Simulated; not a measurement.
A point defect in Si. A set of calculations on one system.

Supercell: a = 7.59 Å, b = 7.59 Å, c = 12.71 Å, α = 90.00°, β = 90.00°, γ = 120.00°.

All numbers below come from DFT PBE, scalar-relativistic, plane waves, PAW.

Core electrons are frozen (PAW), so the maps are meaningful between the atoms, not at the nuclei.

Part 1: The defect

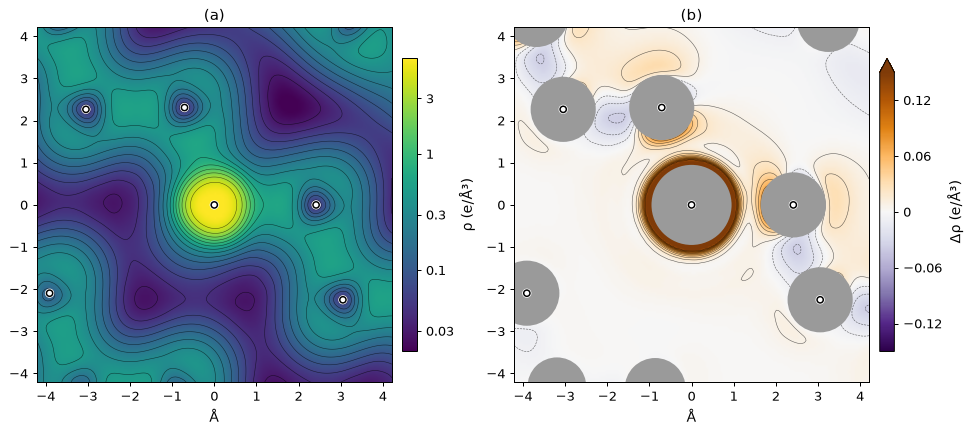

A point defect in Si, in a 32-site supercell (relaxed): (a) valence pseudo-density and (b) its difference from the perfect crystal, on a plane through the defect site (centre) and two of its neighbours; periodic copies of the defect may show near the edges. Circles mark nuclei; grey discs cover the cores in (b).

Host space group P6_3/mmc; k mesh 3×3×1, Gaussian smearing of 0.05 eV; spin-polarised. Periodic copies of the defect are only 7.6 Å apart, so its states may overlap. The defect started at one place with small seeded moments; other sites and spin states weren't tried.

Q: Which defect is it: interstitial H, Mo on a silicon site or a silicon vacancy?

A: Mo on a silicon site: the site holds an atom whose density differs from that of its host twins. Counted by group (filled d shells left out), the cell holds 2 valence electrons more than the perfect one.

Part 2: Spin

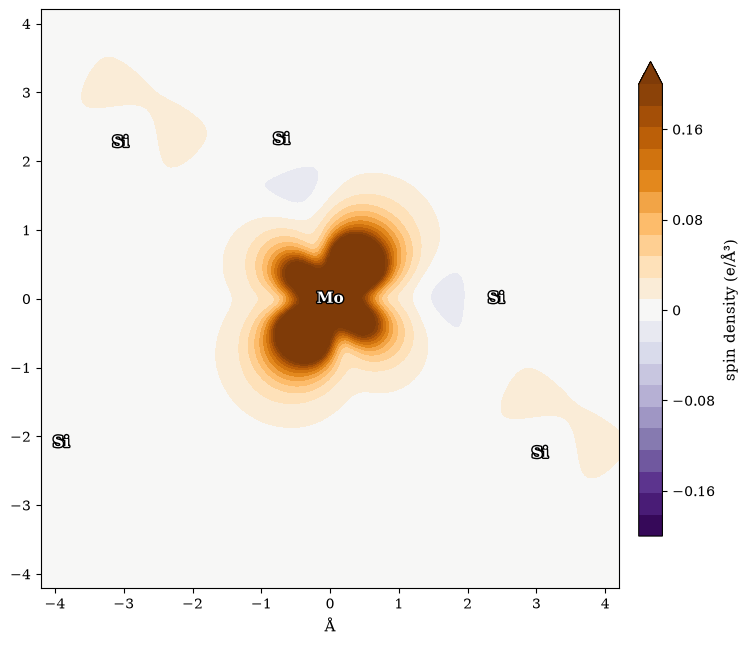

*Mo on a silicon site in Si (32-site supercell, relaxed). Spin density (up less down): a map on a plane through the defect site (centre) and two of its neighbours; periodic copies of the defect may show near the edges.*

Q: What does the spin density show?

A: The supercell carries 2.0 μB.
- The unpaired spin is localised: about 95 % of it stands above the even share that like atoms far from the site hold, and about 85 % lies on the five atoms within 2.5 Å of the site, out of 32. The largest shares are on the Mo atom at the site (80 %).
- Shares are sums over atomic cells sized by the Bader volumes, so neighbours' cells catch the tails of the central atom's orbitals, and their own moments can be near zero or opposite.

Part 3: States near the Fermi level

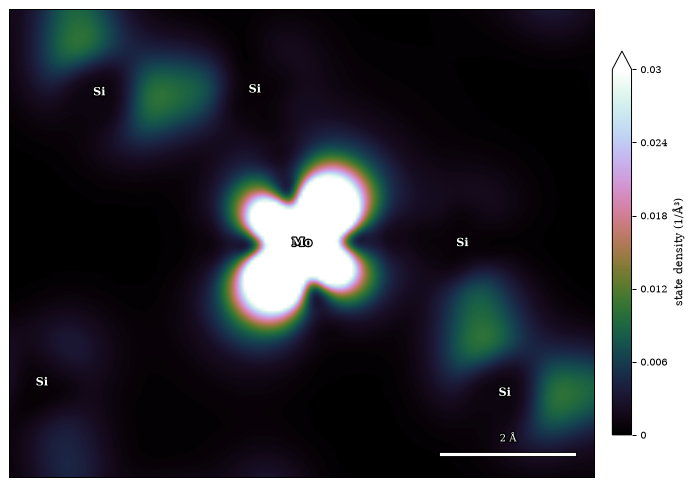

Mo on a silicon site in Si (32-site supercell, relaxed). Density of the Kohn–Sham states between −0.25 and +0.25 eV from the Fermi level, scaled to one electron: a map on a plane through the defect site (centre) and two of its neighbours; periodic copies of the defect may show near the edges.

Q: Is this a localised defect state, and where does it sit?

A: The summed density of these states is spread over much of the cell: about 45 % lies on the five atoms within 2.5 Å of the site, out of 32. The largest shares are on the Mo atom at the site (30 %).
Shares are sums over atomic cells sized by the Bader volumes.
Projected on a minimal set of atomic orbitals, a measure other than the cells, its character is Si 3p (60 %) and Mo 4d (35 %).
The window holds 1.3 one-electron states a cell.
The perfect supercell's gap on this k mesh is 0.6 eV (semilocal functionals narrow gaps, and a coarse mesh can miss the band edges).

Part 4: Changing the charge

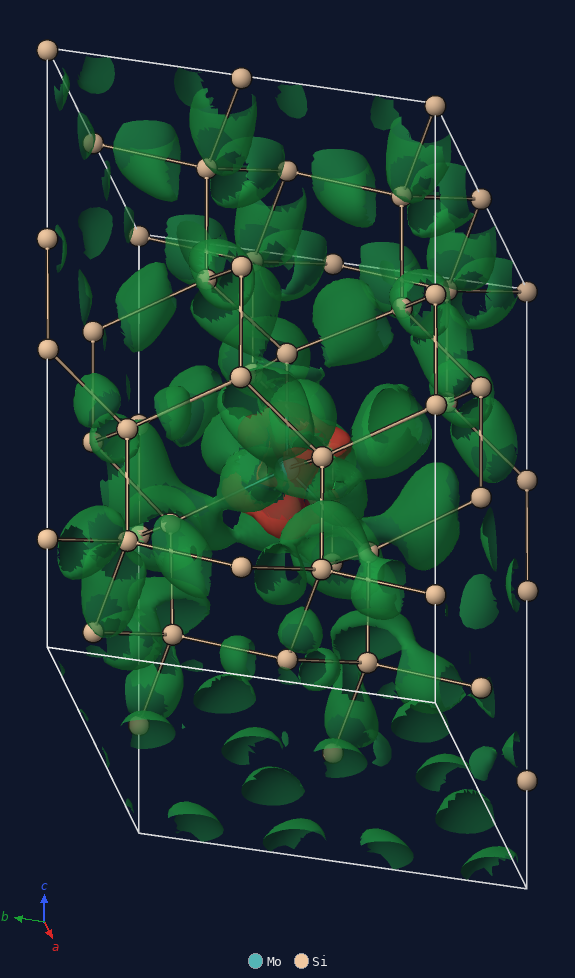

Mo on a silicon site in Si (32-site supercell, charge +1 at the neutral defect's positions). Change of density from the neutral defect, for each electron removed, positive where density is lost: green surfaces at +0.003 and red ones at −0.003 1/Å³, in the supercell (defect at the centre) seen at an oblique angle (the regions close to the nuclei are left out). Cores are masked to 1.0 Å (Mo) and 0.8 Å (Si).

Host space group P6_3/mmc; k mesh 3×3×1, Gaussian smearing of 0.05 eV; spin-polarised; the charge is compensated by a uniform background, with no correction for the cell's size. Periodic copies of the defect are only 7.6 Å apart, so its states may overlap. The defect started at one place with small seeded moments; other sites and spin states weren't tried.

Q: Does the defect hold the charge?

A: The map is the change of the whole density, so it holds the host's screening as well as the carrier: about 10 % of it stands above the even share that like atoms far from the site hold, and about 20 % lies on the five atoms within 2.5 Å of the site, out of 32. The largest shares are on the Mo atom at the site (under 10 %). Shares are sums over atomic cells sized by the Bader volumes. The moment goes from 2.0 to 1.4 μB; a value that isn't whole means levels partly filled, by the smearing or over the k-points. The charged cell has no gap at its Fermi level and the moment changes by less than the charge: the charge is exchanged largely with partly filled bands or levels, so in this small cell it isn't a clean charge state of the defect, whatever the isolated defect does.

Run times: 2.6 min (neutral defect), 2.4 s (perfect supercell), 43 s (state densities) and 2.6 min (charged defect), on 4 threads of Arm Neoverse V2, with other jobs on the host.
